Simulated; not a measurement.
# BaGe2Rh2: what the electrons do

Space group I4/mmm; not relaxed (largest force 0.4 eV/Å). The cell comes from a database of computed structures, not from a measurement.

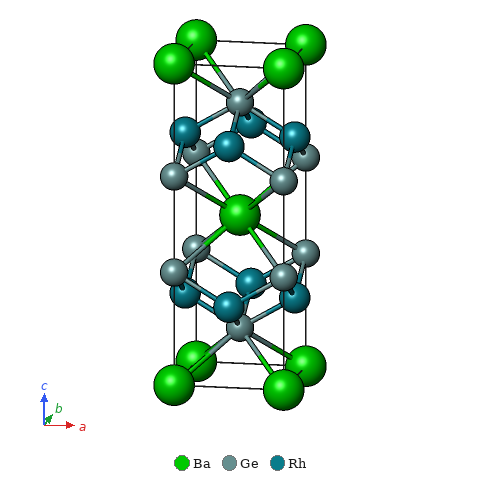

The conventional cell.

```
Ba Ge Rh
1.0
     4.18494    0.00000    0.00000
     0.00000    4.18494    0.00000
     0.00000    0.00000   12.32851
Ba Ge Rh
2 4 4
Direct
  0.00000 0.00000 0.00000
  0.50000 0.50000 0.50000
  0.50000 0.50000 0.14946
  0.00000 0.00000 0.64946
  0.00000 0.00000 0.35054
  0.50000 0.50000 0.85054
  0.00000 0.50000 0.25000
  0.50000 0.00000 0.75000
  0.50000 0.00000 0.25000
  0.00000 0.50000 0.75000
```

These are results of DFT PBE, scalar-relativistic, plane waves, PAW, not measurements.

Core electrons are frozen (PAW), so the maps are meaningful between the atoms, not at the nuclei.

Part 1: Bonding charge

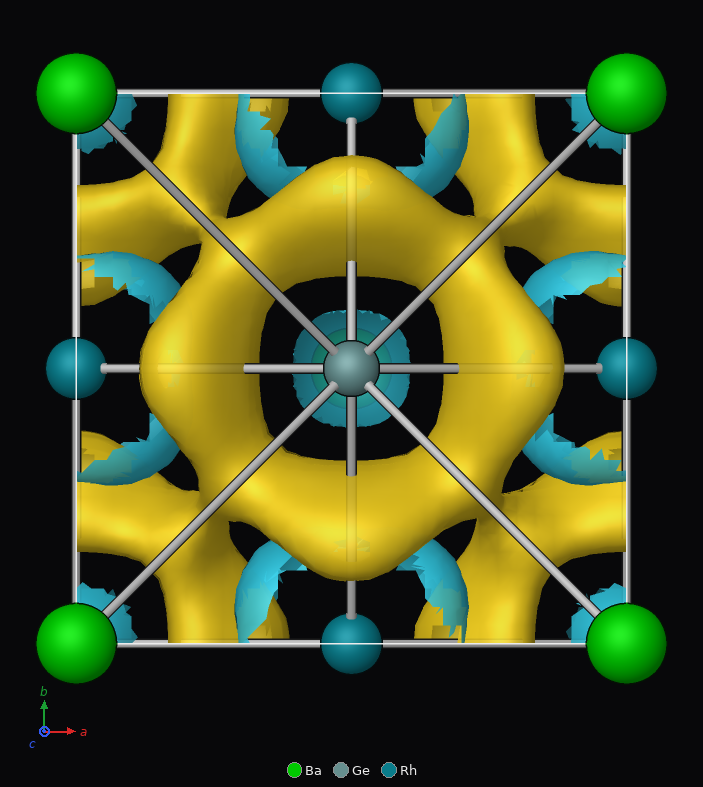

Deformation density (self-consistent density less superposed neutral spherical atoms): yellow surfaces at +0.04 and cyan ones at −0.04 e/Å³, in the conventional cell seen along the c axis (the regions close to the nuclei are left out). Cores are masked to 1.0 Å (Ba), 0.8 Å (Ge) and 0.9 Å (Rh).

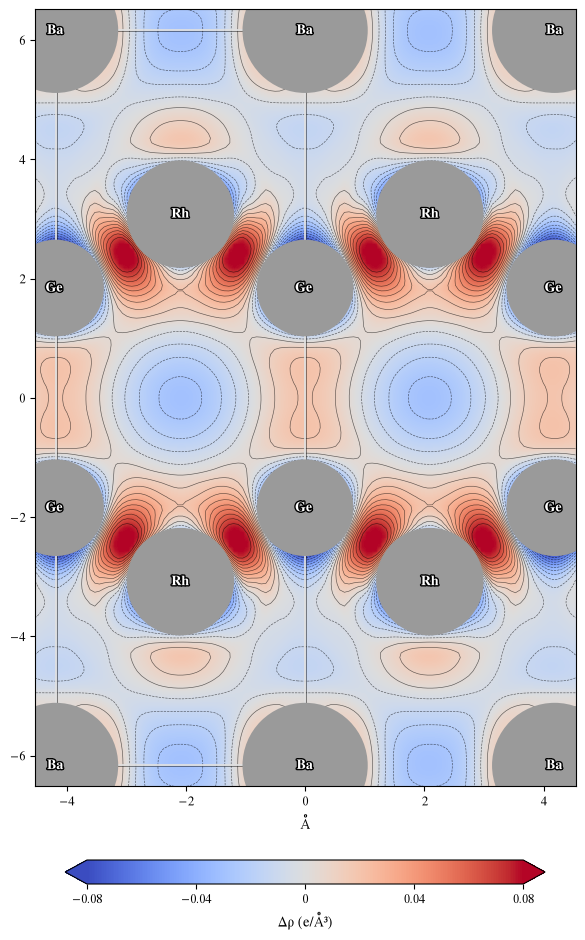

Also shown: a map on the (010) plane of the conventional cell, with grey discs over the atomic cores.

Describe the bonding charge.

Ge–Rh (2.43 Å): Δρ is +0.09 e/Å³ at the midpoint, where it peaks: a build-up of bond charge.
- Rh–Rh (2.96 Å): Δρ is +0.04 e/Å³ at the midpoint (this contact isn't in the plane drawn).
- Ba–Ge (3.49 Å): Δρ is about zero at the midpoint (this contact isn't in the plane drawn).
- Over the whole cell, outside the masked cores, the largest gain, 0.09 e/Å³, lies 1.2 Å from a rhodium nucleus and 1.3 Å from a germanium one, and the largest loss lies at the edge of the masked cores of Ge and Rh.
- The rearranged charge, half the integral of |Δρ|, is about 0.20 e an atom.
- Bader charges: Ba +1.25, Ge −0.08 and Rh −0.54 e. Among metals such charges hang on how the charge between the atoms is shared out.

Part 2: States by energy

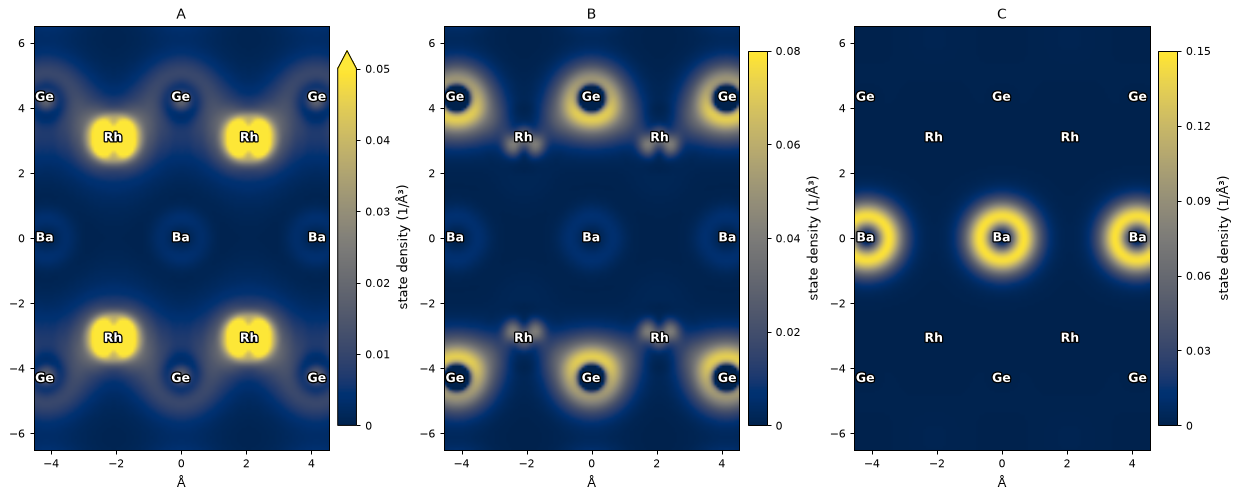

BaGe2Rh2: densities of the states in three energy windows, on the (100) plane of the conventional cell.

Match the panels to the energy ranges (zero at the Fermi level): −13.7 to −13.0 eV, −10.3 to −8.3 eV and −5.2 to −3.4 eV.

Panel A: −5.2 to −3.4 eV, the lower third of the occupied valence band, mainly Rh 4d (60 %) and Ge 4p (30 %).
Panel B: −10.3 to −8.3 eV, a separate group of bands, mainly Ge 4s (65 %), Rh 4d (15 %) and Rh 5s (10 %).
Panel C: −13.7 to −13.0 eV, a separate group of bands (semicore or deep states), mainly Ba 5p (95 %).
The characters are Löwdin shares on a minimal set of atomic orbitals.

Part 3: Moving an atom

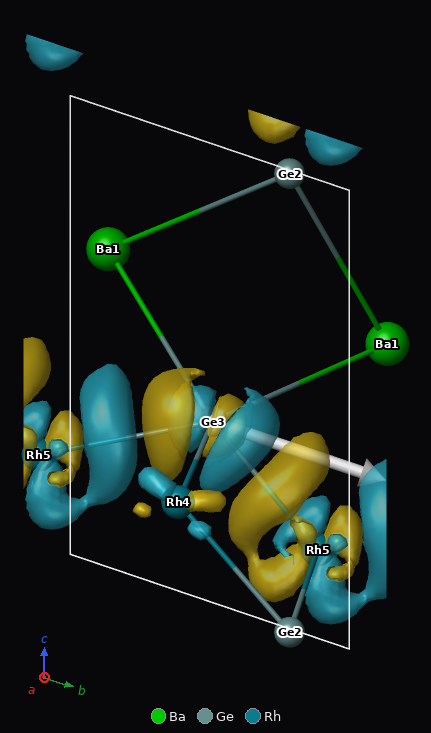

Ge3 was moved by 0.10 Å along [0 1 0] in the axes of the cell drawn (arrow, not to scale). Change of the density less the rigid motion of the neutral atom's own density: yellow surfaces at +0.004 and cyan ones at −0.004 e/Å³, in the cell of the calculation (origin moved) seen along the a axis.

Not relaxed before the move (largest force component 0.4 eV/Å).

Describe the electronic response.

About 0.07 e is rearranged in the cell. Outside the cores the largest gain, 0.02 e/Å³, lies 1.0 Å from a rhodium nucleus and 1.3 Å from a germanium one, and the largest loss, 0.018 e/Å³, lies 1.0 Å from a rhodium nucleus and 1.5 Å from a germanium one.

How much does the computed force on the atom change?

The force on it changes by 1.01 eV/Å along the move, against it: a stiffness of about 10 eV/Å² for this sublattice shift.

Part 4: Change of volume

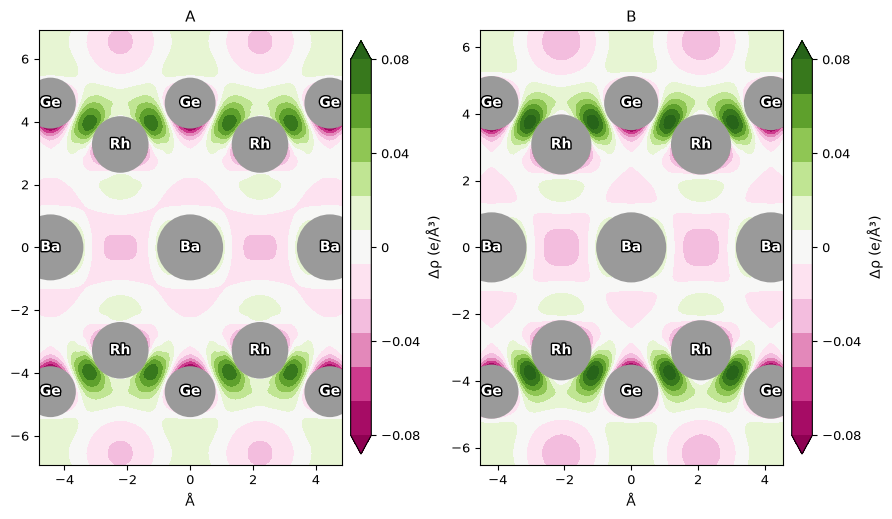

BaGe2Rh2: deformation density on the (010) plane of the conventional cell at two volumes, with the same fractional coordinates and one colour scale. Grey discs cover the cores.

How do the two volumes compare, and how does the bonding charge respond?

A is the larger cell: A has 120 % of the volume of B.
From B to A, Ge–Rh goes from 2.43 to 2.58 Å, and Δρ at its midpoint from +0.09 to +0.07 e/Å³.
The pressure is 2 GPa in B and −11 GPa in A.
The rearranged charge is 0.20 e an atom in B and 0.21 e in A.
The scaled cell isn't relaxed: forces reach 1.1 eV/Å.

Part 5: Putting it together

The two pressures give a mean stiffness −ΔP/Δln V of about 69 GPa over this range, with the atoms held at their fractional positions.

Run times: 49 s (base cell), 24 s (state densities), 110 s (moved atom) and 53 s (scaled cell), on 2 threads of Arm Neoverse N1, on a shared host.
